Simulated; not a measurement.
Geometry relaxation of YAl₁₄N₁₆ (part 3 of 3)

The same run, continued: YAl₁₄N₁₆ (defect cell, 31 atoms in the cell); DFT PBE, scalar-relativistic, plane waves, PAW, spin-polarised; cutoff 420 eV, 2×2×2 k-mesh, Gaussian smearing of 0.02 eV, collinear spins. The structure derives from a Materials Project entry. It belongs to a series of runs on one base structure; here: Y on a Al site beside a Al vacancy, charge +0, atoms relaxed.

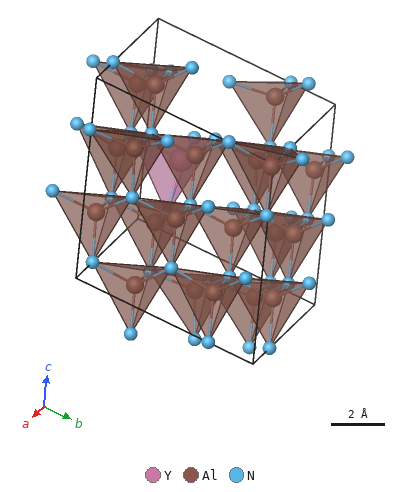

The geometry at step 4 of the log (polyhedral view of the cell of the calculation, seen slightly off an axis; polyhedra are completed across the faces of the cell).

Log, continued:
```
--- Relaxed structure (6 steps of the walk, 6 accepted, 0 SCFs on fresh bases) ---
  F+E_penalty+E_count = -17550.56667682 eV   max|allowed force component| = 4.952e-3 eV/Å
  atoms:
    - { symbol: Y, position: [0.25000000000000006, 0.2666911796642771, 0.48588878006908454] }
    - { symbol: Al, position: [0.2500000000000001, 0.7481113398610826, 0.004816296913275009] }
    - { symbol: Al, position: [-0.007651560069874913, 0.2432513201520411, 0.7504911814545137] }
    - { symbol: Al, position: [0.24999999999999994, -0.0038366910775782526, 0.7489149400426289] }
    - { symbol: Al, position: [-0.007963834154455802, 0.503990567672885, 0.5099500131268495] }
    - { symbol: Al, position: [0.0005655767428495995, 0.7489914802112023, 0.2508638953357074] }
    - { symbol: Al, position: [0.7542641428184338, 0.24741121750096057, -0.0010756570399817478] }
    - { symbol: Al, position: [0.9924654449894977, 0.9893715827882078, 0.9809870234071028] }
    - { symbol: Al, position: [0.75741047347734, 0.503578442401458, 0.7583626403900785] }
    - { symbol: Al, position: [0.745735857181566, 0.7431470746825266, 0.4946602001415844] }
    - { symbol: Al, position: [0.5075345550105022, 0.24690613779871007, 0.23852157841760496] }
    - { symbol: Al, position: [0.7425895265226595, -0.0038320310758821197, 0.25095216691273825] }
    - { symbol: Al, position: [0.5076515600698749, 0.500902880221916, 0.008142741524388578] }
    - { symbol: Al, position: [0.5079638341544557, 0.7619544018273405, 0.7679138472813052] }
    - { symbol: Al, position: [0.4994344232571503, -0.0015740965316472309, 0.5002983185928577] }
    - { symbol: N, position: [-0.03348006584275748, 0.24939134041678607, 0.5004006889829133] }
    - { symbol: N, position: [-0.030691979882231518, 0.4979623651323327, 0.2555835912706397] }
    - { symbol: N, position: [0.004699863271909688, 0.7510625517768164, 0.004107713600125518] }
    - { symbol: N, position: [0.7487911860223991, 0.25027393644339513, 0.75308278771209] }
    - { symbol: N, position: [-0.005294016899826615, -0.0085820552149109, 0.7370066284559719] }
    - { symbol: N, position: [0.7398578130868203, 0.497338423980544, 0.5010128176725432] }
    - { symbol: N, position: [0.7512088139776006, 0.7514827504209957, 0.2542916016896908] }
    - { symbol: N, position: [0.5052940168998266, 0.24671196168491571, -0.007699354644201434] }
    - { symbol: N, position: [0.7601421869131795, 0.007480610893723705, 0.011155004585722883] }
    - { symbol: N, position: [0.5334800658427574, 0.5328714062595435, 0.7838807548256708] }
    - { symbol: N, position: [0.5306919798822314, 0.7786543450145641, 0.5362755711528712] }
    - { symbol: N, position: [0.24999999999999994, 0.23085151116945568, 0.19653323203953077] }
    - { symbol: N, position: [0.49530013672809026, -0.003637311495093304, 0.24940785032821583] }
    - { symbol: N, position: [0.24999999999999994, 0.4931912532342811, -0.02850079918972824] }
    - { symbol: N, position: [0.25000000000000006, 0.7481398758814582, 0.7546074917428471] }
    - { symbol: N, position: [0.24999999999999992, -0.018257771696309544, 0.4991664532053579] }
--- Löwdin populations: 31 sites ---
  site symbol       q [e]    m [muB]
     0      Y     10.0575     0.0075
     1     Al      1.9220    -0.0119
     2     Al      1.9198    -0.0150
     3     Al      1.9221     0.0048
     4     Al      1.9362    -0.0150
     5     Al      1.9198    -0.0138
     6     Al      1.9172    -0.0157
     7     Al      1.9348    -0.0123
     8     Al      1.9284     0.0054
     9     Al      1.9172    -0.0157
    10     Al      1.9348    -0.0123
    11     Al      1.9284     0.0054
    12     Al      1.9198    -0.0150
    13     Al      1.9362    -0.0150
    14     Al      1.9198    -0.0138
    15      N      5.9437     0.0601
    16      N      5.7795     0.6790
    17      N      6.0102     0.0407
    18      N      6.0125     0.0412
    19      N      6.0097     0.0559
    20      N      6.0093     0.0410
    21      N      6.0125     0.0412
    22      N      6.0097     0.0559
    23      N      6.0093     0.0410
    24      N      5.9437     0.0601
    25      N      5.7795     0.6790
    26      N      5.7247     0.6050
    27      N      6.0102     0.0407
    28      N      5.8030     0.6172
    29      N      6.0012     0.0387
    30      N      5.9595     0.0175
  spilling = 0.007278 (of n_electrons = 133.000000)
```

File populations.tsv:
```
# site	symbol	l	j	q_up	q_dn
# orbitals = lowdin
# n_electrons = 133.000000
# spilling = 0.007278
0	Y	0_4S	-	0.960359	0.960013
0	Y	0_5S	-	0.162387	0.164927
0	Y	1_4P	-	2.966752	2.961603
0	Y	2_4D	-	0.943037	0.938447
1	Al	0_3S	-	0.279568	0.282974
1	Al	1_3P	-	0.675505	0.683957
2	Al	0_3S	-	0.276235	0.279763
2	Al	1_3P	-	0.676156	0.687609
3	Al	0_3S	-	0.282083	0.281603
3	Al	1_3P	-	0.681349	0.677046
4	Al	0_3S	-	0.276939	0.280819
4	Al	1_3P	-	0.683674	0.694779
5	Al	0_3S	-	0.277718	0.281572
5	Al	1_3P	-	0.675314	0.685245
6	Al	0_3S	-	0.276160	0.280054
6	Al	1_3P	-	0.674604	0.686360
7	Al	0_3S	-	0.277367	0.280522
7	Al	1_3P	-	0.683850	0.693028
8	Al	0_3S	-	0.279089	0.278773
8	Al	1_3P	-	0.687827	0.682714
9	Al	0_3S	-	0.276160	0.280054
9	Al	1_3P	-	0.674604	0.686360
10	Al	0_3S	-	0.277367	0.280522
10	Al	1_3P	-	0.683850	0.693028
11	Al	0_3S	-	0.279089	0.278773
11	Al	1_3P	-	0.687827	0.682714
12	Al	0_3S	-	0.276235	0.279763
12	Al	1_3P	-	0.676156	0.687609
13	Al	0_3S	-	0.276939	0.280819
13	Al	1_3P	-	0.683674	0.694779
14	Al	0_3S	-	0.277718	0.281572
14	Al	1_3P	-	0.675314	0.685245
15	N	0_2S	-	0.700943	0.698286
15	N	1_2P	-	2.300940	2.243526
16	N	0_2S	-	0.744145	0.724620
16	N	1_2P	-	2.485090	1.825618
17	N	0_2S	-	0.702532	0.700516
17	N	1_2P	-	2.322923	2.284191
18	N	0_2S	-	0.702378	0.701125
18	N	1_2P	-	2.324470	2.284480
19	N	0_2S	-	0.702795	0.701452
19	N	1_2P	-	2.330000	2.275444
20	N	0_2S	-	0.703243	0.702606
20	N	1_2P	-	2.321905	2.281518
21	N	0_2S	-	0.702378	0.701125
21	N	1_2P	-	2.324470	2.284480
22	N	0_2S	-	0.702795	0.701452
22	N	1_2P	-	2.330000	2.275444
23	N	0_2S	-	0.703243	0.702606
23	N	1_2P	-	2.321905	2.281518
24	N	0_2S	-	0.700943	0.698286
24	N	1_2P	-	2.300940	2.243526
25	N	0_2S	-	0.744145	0.724620
25	N	1_2P	-	2.485090	1.825618
26	N	0_2S	-	0.750063	0.725519
26	N	1_2P	-	2.414772	1.834346
27	N	0_2S	-	0.702532	0.700516
27	N	1_2P	-	2.322923	2.284191
28	N	0_2S	-	0.742525	0.723715
28	N	1_2P	-	2.467598	1.869202
29	N	0_2S	-	0.704890	0.704045
29	N	1_2P	-	2.315062	2.277241
30	N	0_2S	-	0.700034	0.700046
30	N	1_2P	-	2.288499	2.270970
```

Trajectory as extended XYZ (Å, eV, eV/Å), 6 frames, from step=1 to step=6:
```
31
Lattice="4.4032 -4.4032 -4.4032 -4.4032 -4.4032 4.4032 -4.4032 4.4032 -4.4032" Properties=species:S:1:pos:R:3:forces:R:3 step=1 energy=-17546.50653
Y    -2.2016    0.0000   -2.2016    0.4015  -1.1876   1.1876
Al   -2.2016   -4.4032    2.2016   -0.2756   0.3805  -0.3805
Al   -4.4032    2.2016   -2.2016   -0.6183   0.4521  -0.2088
Al   -2.2016    2.2016   -4.4032    0.2427   0.1849  -0.1849
Al   -4.4032    0.0000    0.0000    0.0910  -0.1994  -0.1453
Al   -4.4032   -2.2016    2.2016    0.5407  -0.1438  -0.5101
Al    2.2016   -4.4032   -2.2016    0.3504  -0.3591  -0.3356
Al   -4.4032   -4.4032   -4.4032    0.0416  -0.3196   0.4386
Al   -2.2016   -2.2016   -4.4032   -0.1399  -0.2095  -0.2564
Al   -2.2016   -4.4032   -2.2016    0.3504   0.3356   0.3591
Al    0.0000   -2.2016   -2.2016    0.0416  -0.4386   0.3196
Al    2.2016   -2.2016   -4.4032   -0.1399   0.2564   0.2095
Al    0.0000   -4.4032    0.0000   -0.6183   0.2088  -0.4521
Al   -4.4032   -2.2016   -2.2016    0.0910   0.1453   0.1994
Al    0.0000    0.0000   -4.4032    0.5407   0.5101   0.1438
N    -3.3024    1.1008   -1.1008   -4.4402   4.3909   4.1769
N    -3.3024   -1.1008    1.1008   -0.8679   1.0010   0.9062
N    -3.3024   -3.3024    3.3024   -0.1566  -0.1133   0.0369
N    -1.1008   -1.1008   -5.5040    0.0097   0.1906   0.1282
N    -3.3024    3.3024   -3.3024    0.0772   0.0245   0.1512
N    -1.1008   -3.3024   -3.3024    0.0010  -0.0301   0.0352
N    -1.1008   -5.5040   -1.1008    0.0097  -0.1282  -0.1906
N     1.1008   -3.3024   -1.1008    0.0772  -0.1512  -0.0245
N     3.3024   -3.3024   -3.3024    0.0010  -0.0352   0.0301
N    -3.3024   -1.1008   -3.3024   -4.4402  -4.1769  -4.3909
N    -3.3024   -3.3024   -1.1008   -0.8679  -0.9062  -1.0010
N    -1.1008   -1.1008   -1.1008    4.6531  -3.3024   3.3024
N     1.1008   -1.1008   -3.3024   -0.1566  -0.0369   0.1133
N    -1.1008   -3.3024    1.1008    0.9809  -0.8635   0.8635
N    -5.5040   -1.1008   -1.1008    0.0145   0.1727  -0.1727
N    -1.1008    1.1008   -3.3024    4.2057   4.3475  -4.3475
31
Lattice="4.4032 -4.4032 -4.4032 -4.4032 -4.4032 4.4032 -4.4032 4.4032 -4.4032" Properties=species:S:1:pos:R:3:forces:R:3 step=2 energy=-17549.90956
Y    -2.1953   -0.0399   -2.1617   -0.2119  -0.3329   0.3329
Al   -2.2179   -4.3932    2.1916   -0.1738   0.2143  -0.2143
Al   -4.4350    2.2497   -2.2019   -0.0622  -0.0019  -0.0603
Al   -2.1947    2.2289   -4.4305    0.1590  -0.1619   0.1619
Al   -4.4395    0.0076    0.0067    0.1677   0.1224  -0.1880
Al   -4.3740   -2.1930    2.1954    0.0819  -0.2068  -0.4252
Al    2.2232   -4.4019   -2.2015    0.1449  -0.1774  -0.1460
Al   -4.3680   -4.4060   -4.3568   -0.0466  -0.3022   0.1947
Al   -2.2049   -2.2284   -4.4336   -0.1992   0.1206   0.0563
Al   -2.1800   -4.4033   -2.2029    0.1449   0.1460   0.1774
Al    0.0352   -2.2479   -2.1988   -0.0466  -0.1947   0.3022
Al    2.1983   -2.1711   -4.3764   -0.1992  -0.0563  -0.1206
Al   -0.0318   -4.4029   -0.0481   -0.0622   0.0603   0.0019
Al   -4.4395   -2.2083   -2.2092    0.1677   0.1880  -0.1224
Al    0.0292    0.0062   -4.4117    0.0819   0.4252   0.2068
N    -3.4003    1.2033   -1.0151   -1.1424   1.1402   1.1097
N    -3.3384   -1.0344    1.1350   -0.4296   0.6447   0.5927
N    -3.3143   -3.3181    3.2986    0.0312  -0.0959  -0.1702
N    -1.1069   -1.0806   -5.4834   -0.1157   0.0511  -0.1884
N    -3.2759    3.2986   -3.2841    0.0017   0.1349   0.1037
N    -1.1089   -3.2949   -3.2998   -0.1093  -0.0326   0.1680
N    -1.1069   -5.5245   -1.1210   -0.1157   0.1884  -0.0511
N     1.1273   -3.3207   -1.0970    0.0017  -0.1037  -0.1349
N     3.2943   -3.3050   -3.3099   -0.1093  -0.1680   0.0326
N    -3.4003   -1.1865   -3.4049   -1.1424  -1.1097  -1.1402
N    -3.3384   -3.3366   -1.1671   -0.4296  -0.5927  -0.6447
N    -0.9709   -1.2035   -0.9981    1.8209  -0.8474   0.8474
N     1.0889   -1.0970   -3.2867    0.0312   0.1702   0.0959
N    -1.0570   -3.3386    1.1371    0.5691  -0.4484   0.4484
N    -5.5121   -1.0784   -1.1232    0.0596   0.0843  -0.0843
N    -1.0249    1.1807   -3.3823    1.1326   1.1399  -1.1399
31
Lattice="4.4032 -4.4032 -4.4032 -4.4032 -4.4032 4.4032 -4.4032 4.4032 -4.4032" Properties=species:S:1:pos:R:3:forces:R:3 step=3 energy=-17550.52254
Y    -2.2039   -0.0843   -2.1173   -0.0084  -0.1881   0.1881
Al   -2.2219   -4.3842    2.1826   -0.0702   0.1206  -0.1206
Al   -4.4246    2.2705   -2.1965   -0.0100  -0.1066  -0.0776
Al   -2.1816    2.2292   -4.4308   -0.0475  -0.0886   0.0886
Al   -4.4747    0.0408    0.0036    0.0693   0.0704  -0.0524
Al   -4.3851   -2.1934    2.1912    0.0476  -0.0403  -0.1481
Al    2.2373   -4.3997   -2.2047    0.0208  -0.1325  -0.0657
Al   -4.3289   -4.4067   -4.3281   -0.1428  -0.1914  -0.0582
Al   -2.2158   -2.2305   -4.4503   -0.0862   0.1355   0.0434
Al   -2.1658   -4.4000   -2.2051    0.0208   0.0657   0.1325
Al    0.0742   -2.2766   -2.1981   -0.1428   0.0582   0.1914
Al    2.1874   -2.1545   -4.3743   -0.0862  -0.0434  -0.1355
Al   -0.0214   -4.4082   -0.0689   -0.0100   0.0776   0.1066
Al   -4.4747   -2.2052   -2.2423    0.0693   0.0524  -0.0704
Al    0.0181    0.0103   -4.4113    0.0476   0.1481   0.0403
N    -3.4461    1.2549   -0.9678    0.0286   0.0104   0.1463
N    -3.4129   -0.9494    1.1920   -0.0906   0.1280   0.1454
N    -3.3172   -3.3213    3.2829    0.0794   0.0038  -0.1332
N    -1.1154   -1.0778   -5.4898   -0.1342  -0.0263  -0.1439
N    -3.2474    3.2981   -3.2702    0.0266   0.0537   0.0534
N    -1.1251   -3.2726   -3.2886   -0.1022   0.0560   0.1162
N    -1.1154   -5.5181   -1.1238   -0.1342   0.1439   0.0263
N     1.1558   -3.3345   -1.0965    0.0266  -0.0534  -0.0537
N     3.2781   -3.3161   -3.3322   -0.1022  -0.1162  -0.0560
N    -3.4461   -1.2338   -3.4565    0.0286  -0.1463  -0.0104
N    -3.4129   -3.3936   -1.2522   -0.0906  -0.1454  -0.1280
N    -0.8425   -1.2516   -0.9499    0.2464   0.0913  -0.0913
N     1.0860   -1.0813   -3.2834    0.0794   0.1332  -0.0038
N    -0.9782   -3.3882    1.1866    0.1443  -0.0782   0.0782
N    -5.5174   -1.0671   -1.1345    0.1409  -0.0348   0.0348
N    -1.0015    1.2053   -3.4069    0.1816   0.0410  -0.0410
31
Lattice="4.4032 -4.4032 -4.4032 -4.4032 -4.4032 4.4032 -4.4032 4.4032 -4.4032" Properties=species:S:1:pos:R:3:forces:R:3 step=4 energy=-17550.53799
Y    -2.2557   -0.1742   -2.0274    0.2590   0.1402  -0.1402
Al   -2.2048   -4.3710    2.1694    0.0563  -0.0879   0.0879
Al   -4.4034    2.2689   -2.2066   -0.0027   0.0917   0.0868
Al   -2.1776    2.1974   -4.3990    0.0744   0.1452  -0.1452
Al   -4.4971    0.0765    0.0136   -0.2392  -0.0809   0.1111
Al   -4.4102   -2.2040    2.1869    0.0111   0.0546   0.1200
Al    2.2342   -4.4239   -2.2365   -0.0133   0.0856  -0.0134
Al   -4.2989   -4.4073   -4.3404    0.0838   0.1406  -0.0205
Al   -2.2192   -2.2043   -4.4637    0.0487  -0.1222  -0.0553
Al   -2.1689   -4.3683   -2.1809   -0.0133   0.0134  -0.0856
Al    0.1043   -2.2644   -2.1975    0.0838   0.0205  -0.1406
Al    2.1840   -2.1411   -4.4005    0.0487   0.0553   0.1222
Al   -0.0002   -4.3982   -0.0673   -0.0027  -0.0868  -0.0917
Al   -4.4971   -2.2152   -2.2781   -0.2392  -0.1111   0.0809
Al   -0.0070    0.0147   -4.4007    0.0111  -0.1200  -0.0546
N    -3.4486    1.2651   -0.9521   -0.1331   0.0138  -0.0326
N    -3.4592   -0.9374    1.1966   -0.0556  -0.0426  -0.0121
N    -3.2938   -3.3064    3.2573   -0.0639   0.0190   0.1270
N    -1.1237   -1.0848   -5.5264    0.1285   0.0684   0.1565
N    -3.2256    3.3139   -3.2592    0.0080  -0.0718  -0.0256
N    -1.1444   -3.2287   -3.2648    0.1002  -0.0165  -0.1068
N    -1.1237   -5.4815   -1.1168    0.1285  -0.1565  -0.0684
N     1.1776   -3.3455   -1.1123    0.0080   0.0256   0.0718
N     3.2588   -3.3400   -3.3760    0.1002   0.1068   0.0165
N    -3.4486   -1.2494   -3.4666   -0.1331   0.0326  -0.0138
N    -3.4592   -3.3982   -1.2642   -0.0556   0.0121   0.0426
N    -0.7675   -1.2420   -0.9596    0.0389  -0.1360   0.1360
N     1.1093   -1.0557   -3.2984   -0.0639  -0.1270  -0.0190
N    -0.9324   -3.3986    1.1970   -0.0107  -0.0023   0.0023
N    -5.4991   -1.0794   -1.1222   -0.1182   0.0440  -0.0440
N    -1.0420    1.1434   -3.3450   -0.0443   0.0925  -0.0925
31
Lattice="4.4032 -4.4032 -4.4032 -4.4032 -4.4032 4.4032 -4.4032 4.4032 -4.4032" Properties=species:S:1:pos:R:3:forces:R:3 step=5 energy=-17550.56631
Y    -2.2128   -0.1380   -2.0636   -0.0425  -0.0018   0.0018
Al   -2.2135   -4.3731    2.1715   -0.0002  -0.0026   0.0026
Al   -4.4086    2.2681   -2.1995    0.0099  -0.0079  -0.0103
Al   -2.1782    2.2142   -4.4158   -0.0167  -0.0004   0.0004
Al   -4.5016    0.0632    0.0101    0.0124  -0.0098  -0.0201
Al   -4.4019   -2.1962    2.1912    0.0108  -0.0063  -0.0014
Al    2.2363   -4.4177   -2.2290   -0.0108   0.0205   0.0126
Al   -4.3041   -4.4067   -4.3325    0.0019  -0.0026  -0.0113
Al   -2.2210   -2.2120   -4.4570   -0.0105  -0.0163  -0.0048
Al   -2.1669   -4.3758   -2.1871   -0.0108  -0.0126  -0.0205
Al    0.0990   -2.2722   -2.1980    0.0019   0.0113   0.0026
Al    2.1821   -2.1478   -4.3928   -0.0105   0.0048   0.0163
Al   -0.0055   -4.4053   -0.0665    0.0099   0.0103   0.0079
Al   -4.5016   -2.2117   -2.2647    0.0124   0.0201   0.0098
Al    0.0013    0.0104   -4.4085    0.0108   0.0014   0.0063
N    -3.4499    1.2540   -0.9565    0.0154  -0.0280  -0.0170
N    -3.4561   -0.9320    1.2022    0.0105  -0.0046   0.0020
N    -3.3037   -3.3095    3.2678   -0.0032   0.0076   0.0022
N    -1.1214   -1.0831   -5.5116    0.0064  -0.0026  -0.0018
N    -3.2287    3.3066   -3.2596   -0.0068   0.0086   0.0130
N    -1.1394   -3.2405   -3.2727    0.0083   0.0098   0.0018
N    -1.1214   -5.4964   -1.1185    0.0064   0.0018   0.0026
N     1.1744   -3.3451   -1.1050   -0.0068  -0.0130  -0.0086
N     3.2638   -3.3321   -3.3643    0.0083  -0.0018  -0.0098
N    -3.4499   -1.2451   -3.4556    0.0154   0.0170   0.0280
N    -3.4561   -3.4038   -1.2696    0.0105  -0.0020   0.0046
N    -0.7780   -1.2526   -0.9490   -0.0125   0.0028  -0.0028
N     1.0995   -1.0662   -3.2953   -0.0032  -0.0022  -0.0076
N    -0.9426   -3.3983    1.1967   -0.0121   0.0040  -0.0040
N    -5.5143   -1.0718   -1.1298   -0.0182   0.0007  -0.0007
N    -1.0188    1.1766   -3.3782    0.0133  -0.0064   0.0064
31
Lattice="4.4032 -4.4032 -4.4032 -4.4032 -4.4032 4.4032 -4.4032 4.4032 -4.4032" Properties=species:S:1:pos:R:3:forces:R:3 step=6 energy=-17550.56668
Y    -2.2129   -0.1356   -2.0660    0.0003  -0.0037   0.0037
Al   -2.2145   -4.3737    2.1721    0.0006   0.0007  -0.0007
Al   -4.4093    2.2672   -2.1998   -0.0050   0.0004   0.0002
Al   -2.1799    2.2137   -4.4153    0.0015   0.0019  -0.0019
Al   -4.4996    0.0613    0.0088   -0.0011   0.0013   0.0006
Al   -4.4000   -2.1958    2.1909   -0.0040  -0.0029   0.0014
Al    2.2365   -4.4153   -2.2270    0.0048  -0.0021   0.0000
Al   -4.3058   -4.4069   -4.3331   -0.0017  -0.0011  -0.0016
Al   -2.2215   -2.2132   -4.4569    0.0044   0.0031   0.0015
Al   -2.1667   -4.3777   -2.1895    0.0048   0.0000   0.0021
Al    0.0973   -2.2717   -2.1978   -0.0017   0.0016   0.0011
Al    2.1816   -2.1479   -4.3916    0.0044  -0.0015  -0.0031
Al   -0.0061   -4.4050   -0.0656   -0.0050  -0.0002  -0.0004
Al   -4.4996   -2.2104   -2.2629   -0.0011  -0.0006  -0.0013
Al    0.0031    0.0107   -4.4089   -0.0040  -0.0014   0.0029
N    -3.4489    1.2527   -0.9578    0.0006  -0.0013  -0.0002
N    -3.4531   -0.9321    1.2024   -0.0019   0.0015  -0.0033
N    -3.3045   -3.3097    3.2683    0.0009  -0.0002   0.0014
N    -1.1209   -1.0831   -5.5110   -0.0001   0.0012   0.0006
N    -3.2307    3.3063   -3.2596    0.0012  -0.0010  -0.0013
N    -1.1382   -3.2415   -3.2739    0.0002  -0.0029  -0.0009
N    -1.1209   -5.4969   -1.1185   -0.0001  -0.0006  -0.0012
N     1.1725   -3.3451   -1.1047    0.0012   0.0013   0.0010
N     3.2650   -3.3309   -3.3632    0.0002   0.0009   0.0029
N    -3.4489   -1.2438   -3.4542    0.0006   0.0002   0.0013
N    -3.4531   -3.4040   -1.2695   -0.0019   0.0033  -0.0015
N    -0.7811   -1.2519   -0.9497   -0.0024  -0.0019   0.0019
N     1.0987   -1.0667   -3.2951    0.0009  -0.0014   0.0002
N    -0.9453   -3.3979    1.1963    0.0001   0.0000   0.0000
N    -5.5161   -1.0723   -1.1293    0.0008   0.0004  -0.0004
N    -1.0167    1.1775   -3.3791    0.0025   0.0049  -0.0049
```

Results in brief:

| quantity | value |
| --- | --- |
| outcome | converged |
| electrons treated | 133 |
| free energy | −17550.5667 eV |
| Fermi energy | 7.327 eV |
| gap on the k-point mesh | 0.33 eV |
| net moment of the cell | 3.00 μB |
| integrated absolute moment | 3.19 μB |
| final volume | 341.47 Å³ |
| largest force (length of the vector) at the end | 0.007 eV/Å |
| hardware | 4 threads of Intel Xeon @ 2.70GHz, 189 GiB of memory available, shared host |
| wall time | 63 s (CPU time 3.8 min) |
| peak memory | 1.1 GiB |
